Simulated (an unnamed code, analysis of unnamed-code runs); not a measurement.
## NV- centre in diamond: zero-phonon line against experiment

Subject: NV- centre in diamond. Wanted: its zero-phonon line, in one set-up (PBE, 64-site cell, PBE lattice, 420 eV, k: the zone centre alone, difference of Kohn-Sham levels). The model is a cell of 64 host atoms with 1 site emptied and N put on another atom's site. No excited state is computed here: the difference of two Kohn–Sham levels of the ground state stands in for the transition energy. The difference of two Kohn–Sham levels is the crudest estimate of an excitation energy.

Measured beforehand: Zero-phonon line: 1.945 eV, by low-temperature optical absorption and emission (“NV- - N+ pair centre in 1b diamond”, 2018, arxiv:1807.08889). The calculation is set beside it at the end.

Main program and level: unnamed code; plane-wave PAW DFT, PBE; relaxation of all atoms of a defect supercell.

## Step 1: Starting point

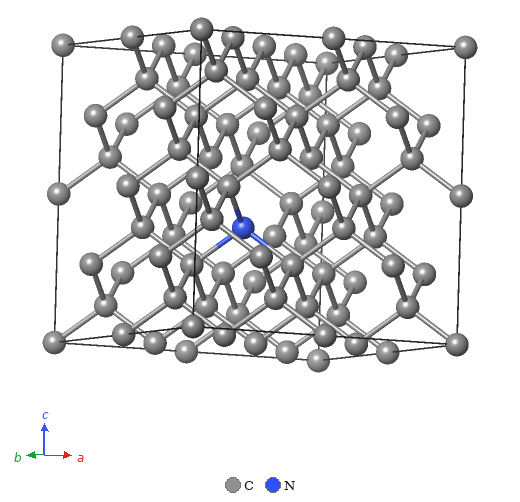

The cell as given, slightly off an axis (carbon grey, nitrogen blue). Bonds to atoms that aren't drawn are left out. Some periodic images of atoms are drawn too.

The cell holds 63 atoms: 62 C and 1 N. Cell: a = 7.143 Å, b = 7.143 Å, c = 7.143 Å, α = 90.0°, β = 90.0°, γ = 90.0°. It derives from C (space group Fd-3m). Nearest the centre at fractional (0.375, 0.375, 0.375): C48 at 1.55 Å, N4 at 1.55 Å, C41 at 1.55 Å, C26 at 1.55 Å, C37 at 2.53 Å, C22 at 2.53 Å, C14 at 2.53 Å, C13 at 2.53 Å. The cell carries charge −1.

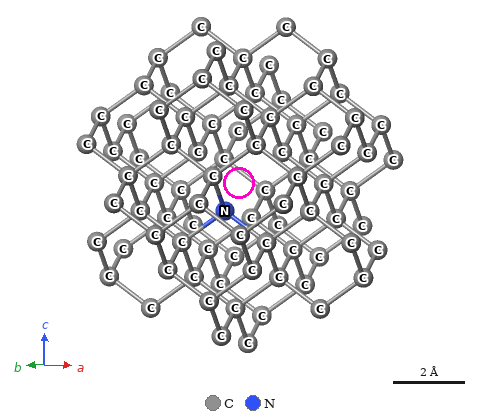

The atoms within 5 Å of the centre. A ring marks the centre wherever it is empty.

The host's primitive cell comes from a first run (plane-wave PAW DFT, PBE; relaxation of the host's cell and atoms): vectors of 2.525, 2.525 and 2.525 Å. That is 5.69 Å³ an atom, 0.4 % over the diffraction cell's volume. The supercell is built on it.

## Step 2: Relaxation, charge −1

Every later number rests on the structure around the defect, so the atoms are relaxed at the host's lattice first.

File relax/input.yaml:

```yaml
relax:
  f_tol: 0.02
  max_steps: 80
  random_displacement: { amplitude: 0.02, seed: 353 }
crystal:
  lattice:
    - [7.14316351, 0.0, 0.0]
    - [0.0, 7.14316351, 0.0]
    - [0.0, 0.0, 7.14316351]
  atoms:
    - { symbol: C, position: [0.0, 0.0, 0.25] }
    - { symbol: C, position: [0.0, 0.25, 0.0] }
    - { symbol: C, position: [0.25, 0.0, 0.0] }
    - { symbol: "N", position: [0.25, 0.25, 0.25] }
    - { symbol: C, position: [0.125, 0.125, 0.375] }
    - { symbol: C, position: [0.125, 0.375, 0.125] }
    - { symbol: C, position: [0.375, 0.125, 0.125] }
    - { symbol: C, position: [0.0, 0.0, 0.75] }
    - { symbol: C, position: [0.0, 0.25, 0.5] }
    - { symbol: C, position: [0.25, 0.0, 0.5] }
    - { symbol: C, position: [0.25, 0.25, 0.75] }
    - { symbol: C, position: [0.125, 0.125, 0.875] }
    - { symbol: C, position: [0.125, 0.375, 0.625] }
    - { symbol: C, position: [0.375, 0.125, 0.625] }
    - { symbol: C, position: [0.375, 0.375, 0.875] }
    - { symbol: C, position: [0.0, 0.5, 0.25] }
    - { symbol: C, position: [0.0, 0.75, 0.0] }
    - { symbol: C, position: [0.25, 0.5, 0.0] }
    - { symbol: C, position: [0.25, 0.75, 0.25] }
    - { symbol: C, position: [0.125, 0.625, 0.375] }
    - { symbol: C, position: [0.125, 0.875, 0.125] }
    - { symbol: C, position: [0.375, 0.625, 0.125] }
    - { symbol: C, position: [0.375, 0.875, 0.375] }
    - { symbol: C, position: [0.0, 0.5, 0.75] }
    - { symbol: C, position: [0.0, 0.75, 0.5] }
    - { symbol: C, position: [0.25, 0.5, 0.5] }
    - { symbol: C, position: [0.25, 0.75, 0.75] }
    - { symbol: C, position: [0.125, 0.625, 0.875] }
    - { symbol: C, position: [0.125, 0.875, 0.625] }
    - { symbol: C, position: [0.375, 0.625, 0.625] }
    - { symbol: C, position: [0.375, 0.875, 0.875] }
    - { symbol: C, position: [0.5, 0.0, 0.25] }
    - { symbol: C, position: [0.5, 0.25, 0.0] }
    - { symbol: C, position: [0.75, 0.0, 0.0] }
    - { symbol: C, position: [0.75, 0.25, 0.25] }
    - { symbol: C, position: [0.625, 0.125, 0.375] }
    - { symbol: C, position: [0.625, 0.375, 0.125] }
    - { symbol: C, position: [0.875, 0.125, 0.125] }
    - { symbol: C, position: [0.875, 0.375, 0.375] }
    - { symbol: C, position: [0.5, 0.0, 0.75] }
    - { symbol: C, position: [0.5, 0.25, 0.5] }
    - { symbol: C, position: [0.75, 0.0, 0.5] }
    - { symbol: C, position: [0.75, 0.25, 0.75] }
    - { symbol: C, position: [0.625, 0.125, 0.875] }
    - { symbol: C, position: [0.625, 0.375, 0.625] }
    - { symbol: C, position: [0.875, 0.125, 0.625] }
    - { symbol: C, position: [0.875, 0.375, 0.875] }
    - { symbol: C, position: [0.5, 0.5, 0.25] }
    - { symbol: C, position: [0.5, 0.75, 0.0] }
    - { symbol: C, position: [0.75, 0.5, 0.0] }
    - { symbol: C, position: [0.75, 0.75, 0.25] }
    - { symbol: C, position: [0.625, 0.625, 0.375] }
    - { symbol: C, position: [0.625, 0.875, 0.125] }
    - { symbol: C, position: [0.875, 0.625, 0.125] }
    - { symbol: C, position: [0.875, 0.875, 0.375] }
    - { symbol: C, position: [0.5, 0.5, 0.75] }
    - { symbol: C, position: [0.5, 0.75, 0.5] }
    - { symbol: C, position: [0.75, 0.5, 0.5] }
    - { symbol: C, position: [0.75, 0.75, 0.75] }
    - { symbol: C, position: [0.625, 0.625, 0.875] }
    - { symbol: C, position: [0.625, 0.875, 0.625] }
    - { symbol: C, position: [0.875, 0.625, 0.625] }
    - { symbol: C, position: [0.875, 0.875, 0.875] }
total_charge: -1
basis:
  ecutwfc: 420
  xc_grid: 2
hamiltonian:
  xc: pbe
kpoints:
  mp_grid: { grid: [1, 1, 1] }
magnetization:
  spin_polarized: true
  initial_magnetization: 2
  spin_locking: { lock_magnetization: hard }
scf:
  occupations: { method: fermi_dirac, width: 0.01 }
  max_iter: 120
output:
  forces: true
checkpoint:
  write: "../relax.run"
  compress: false
  write_wavefunctions: true
  write_every: 100000
```

Launch:

```console
dft run input.yaml --threads 2 --pin off --max-ram 3768MiB --backend cpu --events-out ev --progress --plain --runs-dir out
```

Numbers of over 12 decimals in the logs are rounded to 6 here.

Log:

```text
[... repeated set-up lines and file paths are left out, and long positions are rounded to six places ...]
Engine: dft, aarch64-unknown-linux-gnu
Pseudopotentials: kind: paw
Pseudopotential: C, paw, valence charge 4, recommended cutoff 420 eV (normal), C.paw
Pseudopotential: N, paw, valence charge 5, recommended cutoff 420 eV (normal), N.paw
Functional definition: PBE
  parameter kappa = 0.804
  parameter beta = 0.066725
  exchange = pbe_x(kappa = kappa, mu = beta*pi^2/3)
  correlation = pbe_c(beta = beta)
Crystal: 63 atoms, lattice volume = 364.478 Å³
Basis set: ecut = 420 eV, 7123 PW (Γ), exchange–correlation on 96×96×96 points (8 copies of the dense FFT grid, shifted against one another)
Bands: 191, of which v1, the nominal top of the filled ones, is band 127 counted from 1 (126 counted from 0)
Symmetry: 1 space group operations
k-points: 1
Non-local potential: C, projectors of the file, l = 0: 2, l = 1: 2, l = 2: 1
Non-local potential: N, projectors of the file, l = 0: 2, l = 1: 2, l = 2: 1
PAW form: soft (Blöchl's): semilocal exchange-correlation on the pseudo side does not see the compensation charge
PAW one-centre angular grid: C, 110 points (default); XC on 64 Gauss nodes
PAW one-centre angular grid: N, 110 points (default); XC on 64 Gauss nodes
Initial density: superposition of atomic densities (chi_scale 0.1, normalization cell, long waves kept (reshape's long-wave potential 0.21 eV rms))
Starting moments: Σ|m| = 2 μB on 63 of 63 sites
Initial wavefunctions: pseudopotential atomic-orbital guess
Functional: x = pbe(κ = 0.804, μ = 0.219515), c = pbe(β = 0.066725)
SCF iter   1: F=—  HF=-15922.997649 eV  |F-HF|=—  |Δ(HF+E_count)|=         —  Δρ=7.24e-2 (↑7.24e-2 ↓7.07e-2)  dr2=5.26e1  dr2_m=6.42e-1  M=2.000 μB ∫|m|=2.003 μB  β_m=0.30  ethr=3.10e-3  ⟨swp⟩=6.0  Hψ=1414  notcnv=0  defer=96
preconditioner: auto → Resta (q_TF=auto, 2.569 Å⁻¹)  ε∞=4.3  [insulator: Δε(μ)=0.608 eV  Ē_g=17.102 eV  σ=0.010 eV  W_gap=1.00  n_scr=92 (ndim 8)  ℏωp=31.0 eV  f_vac=0.000  D(μ)=0.00/eV (n_scr^D=0)  ε∞_Penn≈4.3]
spin=Collinear: Resta preconditioning applied to the charge; magnetization (m = ρ↑ − ρ↓) channel mixes plain (no charge-response kernel on spin).
SCF iter   2: F=—  HF=-15915.414979 eV  |F-HF|=—  |Δ(HF+E_count)|=    7.58e0  Δρ=5.26e-2 (↑5.26e-2 ↓5.17e-2)  dr2=2.81e1  dr2_m=3.58e-1  M=2.000 μB ∫|m|=2.015 μB  β_m=0.65  ethr=3.10e-3  ⟨swp⟩=3.0  Hψ=710  notcnv=0  defer=112
SCF iter   3: F=—  HF=-15906.806573 eV  |F-HF|=—  |Δ(HF+E_count)|=    8.61e0  Δρ=4.52e-3 (↑4.46e-3 ↓4.52e-3)  dr2=1.64e-1  dr2_m=1.24e-3  M=2.000 μB ∫|m|=2.152 μB  β_m=0.71  ethr=3.10e-3  ⟨swp⟩=3.0  Hψ=556  notcnv=0  defer=112
SCF iter   4: F=—  HF=-15906.927773 eV  |F-HF|=—  |Δ(HF+E_count)|=   1.21e-1  Δρ=1.99e-3 (↑1.99e-3 ↓1.98e-3)  dr2=3.01e-2  dr2_m=1.57e-4  M=2.000 μB ∫|m|=2.173 μB  β_m=0.77  ethr=6.48e-5  ⟨swp⟩=2.0  Hψ=696  notcnv=0  defer=112
SCF iter   5: F=—  HF=-15906.953407 eV  |F-HF|=—  |Δ(HF+E_count)|=   2.56e-2  Δρ=4.98e-4 (↑4.80e-4 ↓4.98e-4)  dr2=2.21e-3  dr2_m=1.44e-5  M=2.000 μB ∫|m|=2.184 μB  β_m=0.76  ethr=1.18e-5  ⟨swp⟩=3.0  Hψ=550  notcnv=0  defer=112
SCF iter   6: F=—  HF=-15906.954803 eV  |F-HF|=—  |Δ(HF+E_count)|=   1.40e-3  Δρ=1.17e-4 (↑1.17e-4 ↓1.07e-4)  dr2=1.24e-4  dr2_m=2.45e-6  M=2.000 μB ∫|m|=2.188 μB  β_m=0.76  ethr=8.70e-7  ⟨swp⟩=2.0  Hψ=540  notcnv=0  defer=112
SCF iter   7: F=—  HF=-15906.954911 eV  |F-HF|=—  |Δ(HF+E_count)|=   1.07e-4  Δρ=3.76e-5 (↑3.37e-5 ↓3.76e-5)  dr2=7.42e-6  dr2_m=4.47e-7  M=2.000 μB ∫|m|=2.189 μB  β_m=0.84  ethr=4.90e-8  ⟨swp⟩=2.0  Hψ=524  notcnv=0  defer=112
SCF iter   8: F=-15906.954924 eV  HF=-15906.954924 eV  |F-HF|=5.33e-8  |Δ(HF+E_count)|=   1.36e-5  Δρ=8.61e-6 (↑8.61e-6 ↓7.72e-6)  dr2=6.16e-7  dr2_m=3.82e-8  M=2.000 μB ∫|m|=2.190 μB  ethr=2.92e-9  ⟨swp⟩=4.0  Hψ=904  notcnv=0
SCF 1 converged in 8 iterations: F = -15906.954924 eV  dr2 = 6.16e-7
  greatest PAW one-centre occupation: 0.791 electrons in one spin orbital (limit 2), on the N atom at site 3 (counted from 0), in its partial waves of l = 0
relax step   1: F+E_penalty+E_count = -15906.95492430 eV  Δ(F+E_penalty+E_count) = +0.000e0 eV  max|allowed force component| = 2.068e0 eV/Å  Δτ_max = 0.0000 Å  (8 SCF iters, dr2 threshold 1.00e-5 eV, accepted)
[... the SCF cycles and remarks between the steps are left out from here to the last step ...]
relax step   2: F+E_penalty+E_count = -15908.19141934 eV  Δ(F+E_penalty+E_count) = -1.236e0 eV  max|allowed force component| = 1.263e0 eV/Å  Δτ_max = 0.1169 Å  (6 SCF iters, dr2 threshold 1.00e-4 eV, accepted)
relax step   3: F+E_penalty+E_count = -15908.52465534 eV  Δ(F+E_penalty+E_count) = -3.332e-1 eV  max|allowed force component| = 6.507e-1 eV/Å  Δτ_max = 0.0629 Å  (5 SCF iters, dr2 threshold 9.96e-5 eV, accepted)
relax step   4: F+E_penalty+E_count = -15908.55029720 eV  Δ(F+E_penalty+E_count) = -2.564e-2 eV  max|allowed force component| = 7.631e-2 eV/Å  Δτ_max = 0.0225 Å  (4 SCF iters, dr2 threshold 1.00e-4 eV, accepted)
SCF iter   1: F=—  HF=-15908.551757 eV  |F-HF|=—  |Δ(HF+E_count)|=         —  Δρ=3.47e-4 (↑3.47e-4 ↓3.47e-4)  dr2=7.04e-4  dr2_m=6.28e-6  M=2.000 μB ∫|m|=2.257 μB  β_m=0.30  ethr=2.38e-6  ⟨swp⟩=5.0  Hψ=920  notcnv=0  defer=109
SCF iter   2: F=—  HF=-15908.551662 eV  |F-HF|=—  |Δ(HF+E_count)|=   9.46e-5  Δρ=2.41e-4 (↑2.41e-4 ↓2.41e-4)  dr2=3.12e-4  dr2_m=3.50e-6  M=2.000 μB ∫|m|=2.257 μB  β_m=0.59  ethr=2.77e-7  ⟨swp⟩=1.0  Hψ=440  notcnv=0  defer=109
SCF iter   3: F=—  HF=-15908.551616 eV  |F-HF|=—  |Δ(HF+E_count)|=   4.61e-5  Δρ=3.94e-5 (↑3.93e-5 ↓3.94e-5)  dr2=9.52e-6  dr2_m=1.56e-7  M=2.000 μB ∫|m|=2.257 μB  β_m=0.60  ethr=1.23e-7  ⟨swp⟩=2.0  Hψ=523  notcnv=0  defer=109
SCF iter   4: F=—  HF=-15908.551600 eV  |F-HF|=—  |Δ(HF+E_count)|=   1.59e-5  Δρ=8.57e-6 (↑8.50e-6 ↓8.57e-6)  dr2=5.36e-7  dr2_m=1.20e-8  M=2.000 μB ∫|m|=2.257 μB  β_m=0.80  ethr=3.75e-9  ⟨swp⟩=2.0  Hψ=527  notcnv=0  defer=109
SCF iter   5: F=-15908.551600 eV  HF=-15908.551600 eV  |F-HF|=6.63e-9  |Δ(HF+E_count)|=   2.05e-7  Δρ=1.59e-6 (↑1.59e-6 ↓1.57e-6)  dr2=3.24e-8  dr2_m=2.25e-10  M=2.000 μB ∫|m|=2.257 μB  ethr=3.94e-11  ⟨swp⟩=4.0  Hψ=917  notcnv=0
SCF 5 converged in 5 iterations: F = -15908.551600 eV  dr2 = 3.24e-8
relax step   5: F+E_penalty+E_count = -15908.55160041 eV  Δ(F+E_penalty+E_count) = -1.303e-3 eV  max|allowed force component| = 1.694e-2 eV/Å  Δτ_max = 0.0063 Å  (5 SCF iters, accepted)
NSCF: frozen V_eff on 1 k-points
the band table was solved once a step of the walk had ended and its energy, with any forces and stress, was formed, with the checks that follow a solve (1988 applications of the Hamiltonian). They found nothing against the state; [...]
SCF converged after 5 iterations
Magnetization: 2.0000 μB (128.0000 up, 126.0000 down)
Absolute magnetization: 2.2577 μB (∫|ρ↑−ρ↓|, with the PAW one-centre terms)
Spin contamination: 0.0091 ħ² per cell (⟨S²⟩ above its minimum at these occupations)
Per-site moments (μB) at R_I (Å): [(0.00334131, 0.632925), (0.0033425, 0.632933), (0.00334128, 0.632902), [... 60 left out ...]
Free energy (F): -15908.551600 eV
Harris-Foulkes:  -15908.551600 eV  (|F-HF|=6.63e-9)
Internal energy: -15908.551600 eV  (E = F + TS)
E sigma→0 (E₀):  -15908.551600 eV
Fermi energy:    15.333716 (↑ 16.002965, ↓ 15.012300) eV
--- Per-component energies (eV) ---
  E_band       = 1032.778001
  E_kinetic    = 5888.476387
  E_local      = -4225.463958  (includes V_loc(G=0)·N_el)
  E_nonlocal   = 1700.543588
  E_hartree    = 970.333271
  E_xc         = -3087.285967
  E_vxc        = -3834.713632  (∫ρ·V_xc dr)
  E_paw        = -6282.704928  (= ΣΔE_a)
  E_vpaw       = -436.732047  (= ΣTr[D̂ρ^β])
  E_aug_tail   = 0.000673  (compensation charges beyond the density's cutoff)
  E_ewald      = -10872.450666
  E_smearing   = -0.000000  (= −TS)
  E_closure    = -0.000000  (closes the sum)
  E_deformation_potential = -21.107691  (in the stress; not in F)
  Σ components = -15908.551600   (vs F -15908.551600, Δ=0.00e0)
--- Forces (eV/Å), atoms counted from 1 ---
  atom   1  C      0.00069178     0.00070228    -0.00046526
  atom   2  C      0.00007104    -0.00114273     0.00064885
  [... 1 atom left out ...]
  atom   4  N     -0.01585773    -0.01694050    -0.01416104
  atom   5  C      0.01342175     0.01472517    -0.00311593
  atom   6  C      0.01307582     0.00041968     0.01347149
  atom   7  C     -0.00057802     0.01381101     0.01360849
  [... 12 atoms left out ...]
  atom  20  C     -0.00002236     0.00035530    -0.00140846
  [... 1 atom left out ...]
  atom  22  C     -0.00230905     0.00091554     0.00085289
  [... 3 atoms left out ...]
  atom  26  C      0.00308897    -0.00603882    -0.00660536
  [... 6 atoms left out ...]
  atom  33  C      0.00012001     0.00255042     0.00063449
  [... 7 atoms left out ...]
  atom  41  C     -0.00670467     0.00339745    -0.00633904
  [... 6 atoms left out ...]
  atom  48  C     -0.00540214    -0.00573838     0.00317287
  [... 15 atoms left out ...]
  max |Σ_I F_I| component: 2.71e-6 eV/Å
--- Band table (eV) ---
  k-point 0 ↑: bands = ["-8.6147", "-7.0522", "-6.3184", "-6.3184", [... 183 left out ...] "23.5727", "23.5962", "23.6366", "23.6367"]
  k-point 0 ↓: bands = ["-8.5912", "-7.0379", "-6.2986", "-6.2986", [... 183 left out ...] "23.6007", "23.6426", "23.6859", "23.6860"]
--- Relaxed structure (5 steps of the walk, 5 accepted, 0 SCFs on fresh bases) ---
  F+E_penalty+E_count = -15908.55160041 eV   max|allowed force component| = 1.694e-2 eV/Å
  atoms:
    - { symbol: C, position: [-0.001735, -0.001229, 0.249498] }
    - { symbol: C, position: [-0.001734, 0.250002, -0.001733] }
    [... 1 atom left out ...]
    - { symbol: N, position: [0.237290, 0.237799, 0.237289] }
    - { symbol: C, position: [0.124966, 0.125470, 0.368697] }
    - { symbol: C, position: [0.124966, 0.369190, 0.124967] }
    - { symbol: C, position: [0.368686, 0.125472, 0.124967] }
    [... 12 atoms left out ...]
    - { symbol: C, position: [0.127351, 0.623307, 0.376461] }
    [... 1 atom left out ...]
    - { symbol: C, position: [0.376461, 0.623306, 0.127352] }
    [... 3 atoms left out ...]
    - { symbol: C, position: [0.241972, 0.511113, 0.510607] }
    [... 6 atoms left out ...]
    - { symbol: C, position: [0.497403, 0.251726, 0.002001] }
    [... 7 atoms left out ...]
    - { symbol: C, position: [0.510607, 0.242479, 0.510608] }
    [... 6 atoms left out ...]
    - { symbol: C, position: [0.510600, 0.511109, 0.241976] }
    [... 15 atoms left out ...]
```

Elapsed: 23 s, on 2 threads of Arm Neoverse V2, shared host; peak memory 0.68 GiB; 45 s of CPU time.

Step by step:

```csv
step,energy less that of the first step (eV),largest force component (eV/Å)
1,0.0000,2.0682
2,-1.2365,1.2627
3,-1.5697,0.6507
4,-1.5954,0.0763
5,-1.5967,0.0169
```

The atoms that moved most (Å, from the sites as typed, ahead of the random displacement, the mean shift of all atoms taken out):

```csv
atom,dx,dy,dz,length
N4,-0.089,-0.089,-0.089,0.155
C41,0.077,-0.056,0.077,0.123
C26,-0.056,0.077,0.077,0.123
C48,0.077,0.077,-0.056,0.123
C6,0.001,-0.044,0.001,0.044
C7,-0.044,0.001,0.001,0.044
C5,0.001,0.001,-0.044,0.044
C36,-0.014,0.018,0.012,0.026
```

The atoms nearest to the centre after the run:

```csv
atom,distance (Å)
C41,1.665
C48,1.669
C26,1.669
N4,1.702
C36,2.500
C14,2.500
C37,2.503
C13,2.503
C22,2.505
C20,2.505
C45,2.520
C30,2.523
C52,2.523
C7,2.524
C5,2.524
C6,2.526
```

Read from the output:

| Property | Result |
| --- | --- |
| free energy | -15908.5516 eV |
| total moment | 2 μB |
| integral of the absolute spin density | 2.258 μB |
| spin contamination | 0.009122 |

The relaxation ends 25 meV an atom lower than the displaced start, with a largest force component of 0.017 eV/Å.

[end of part 1 of 2]

[Logs are printed without paths, hosts, clocks, repeated set-up lines and the standing remarks that a program may print on its own settings, such as how far it seeks lower states.]

[Hosts, paths, dates, database ids (printed as entryN), source tags and the programs' standing remarks are cut or masked in the printed files.]

[For some hosts the program warned that the k-mesh of the response run may be too coarse for force constants and the static dielectric constant; such warnings are not shown here.]
